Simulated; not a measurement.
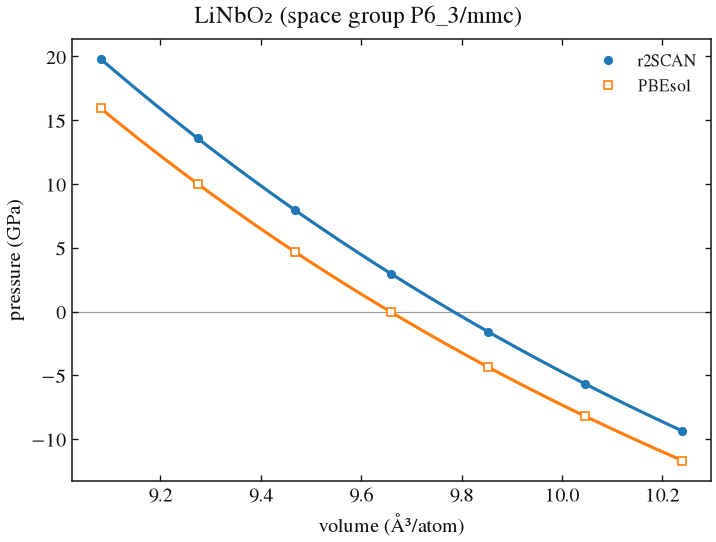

Plotted: pressure against volume, with one curve for each functional, for LiNbO₂ (space group P6_3/mmc).

Calculation: plane-wave DFT, no spin polarisation; energies at scaled volumes of the given cell, shape and fractions fixed, counted from the fit's minimum, third-order Birch-Murnaghan fit. All runs: no spin polarisation.

```tsv
setting	value
k mesh	10×10×3
occupations	Fermi–Dirac
smearing width	0.05 eV
potentials	built-in PAW
```

Settings that differ: r2SCAN: density cutoff 2000 eV, wave cutoff 500 eV; PBEsol: density cutoff 1680 eV, wave cutoff 420 eV.

Q: Order the curves by fitted equilibrium volume, smallest first.

A: PBEsol 9.657, r2SCAN 9.783 Å³/atom.

Q: For r2SCAN: what does the pressure do across the range?

A: It falls from 19.81 GPa at volume 9.08 Å³/atom to −9.37 GPa at 10.24 Å³/atom, and changes sign near 9.79 Å³/atom.

Caveats: the atomic fractions, and in a volume scan the shape, are frozen while scaling, which makes layered, chain and framework solids too stiff.

The computed values:

r2SCAN:
```json
{"volume (Å³/atom)": "9.08", "pressure (GPa)": "19.81"}
{"volume (Å³/atom)": "9.27", "pressure (GPa)": "13.59"}
{"volume (Å³/atom)": "9.47", "pressure (GPa)": "7.98"}
{"volume (Å³/atom)": "9.66", "pressure (GPa)": "2.94"}
{"volume (Å³/atom)": "9.85", "pressure (GPa)": "-1.60"}
{"volume (Å³/atom)": "10.05", "pressure (GPa)": "-5.69"}
{"volume (Å³/atom)": "10.24", "pressure (GPa)": "-9.37"}
```

PBEsol:
```json
{"volume (Å³/atom)": "9.08", "pressure (GPa)": "15.94"}
{"volume (Å³/atom)": "9.27", "pressure (GPa)": "10.02"}
{"volume (Å³/atom)": "9.47", "pressure (GPa)": "4.70"}
{"volume (Å³/atom)": "9.66", "pressure (GPa)": "-0.07"}
{"volume (Å³/atom)": "9.85", "pressure (GPa)": "-4.37"}
{"volume (Å³/atom)": "10.05", "pressure (GPa)": "-8.22"}
{"volume (Å³/atom)": "10.24", "pressure (GPa)": "-11.69"}
```

Wall times with 8 atoms in the input: PBEsol single point (7 runs), 0.81 to 1.8 s each; r2SCAN single point (7 runs), 2.7 to 3.8 s each; PBEsol equation of state, 7.5 s; r2SCAN equation of state, 22 s. They ran on 4 threads of Intel Xeon Platinum 8259CL (Skylake/Cascade Lake) or Intel Xeon Platinum 8488C (Sapphire Rapids). This isn't a like-for-like benchmark. The hosts were shared, so the times are rough. The program was a development build.
